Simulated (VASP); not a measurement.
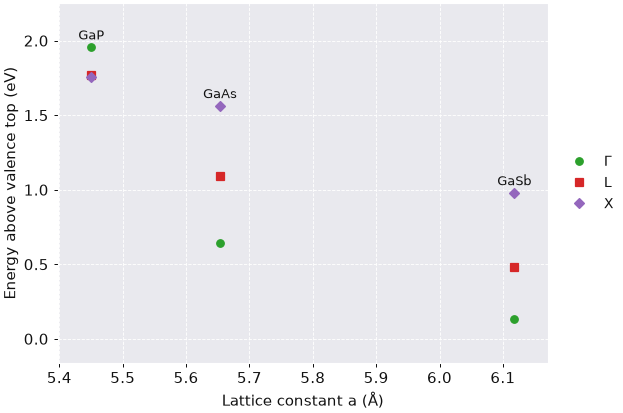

Lowest conduction level at each named k point, counted from the valence-band top at Γ, for three zincblende crystals against the lattice constant, each in its database cell. All by VASP with RPBE, without spin-orbit coupling, no moments; potentials: VASP PAW PBE potentials, release 64 (Ga_d, P) (GaP); VASP PAW PBE potentials, release 64 (As, Ga_d) (GaAs); VASP PAW PBE potentials, release 54 (Sb, Ga_d) (GaSb).

Q: How does the value at Γ change from P to Sb?

A: GaP 1.96, GaAs 0.65 and GaSb 0.13 eV: it falls at each step to the heavier element.

Q: With the valence top at Γ, which of these have their lowest conduction level there too?

A: GaAs and GaSb (direct among these points); GaP has it at L or X.

| compound | a (Å) | k mesh | Γ (eV) | L (eV) | X (eV) | smallest gap found (eV) |
| --- | --- | --- | --- | --- | --- | --- |
| GaP | 5.451 | 8×8×8 | 1.96 | 1.77 | 1.76 | 1.68 |
| GaAs | 5.654 | 8×8×8 | 0.65 | 1.09 | 1.56 | 0.64 |
| GaSb | 6.118 | 8×8×8 | 0.13 | 0.48 | 0.98 | 0.13 |

The PAW data sets were made with another functional. LDA, GGA and most meta-GGA functionals understate gaps. Spin-orbit coupling is left out, which matters for Sb and As. GaP: measured GaP has its conduction bottom near X; the order of its valleys hangs on the functional and the volume. The cells are as the databases list them, so they lie at different pressures for this functional. In GaP the smallest gap lies off the points plotted.

Wall-clock times with 2 atoms in the input: RPBE single point, 12 s; RPBE band structure (2 runs), 59 s to 2.7 min each. They ran on one MPI rank of various AMD EPYC and Intel Xeon processors. Launch command: `mpirun -np 1 vasp_std > vasp.out`. Each time covers all that its run computed. The hosts were shared with other jobs.
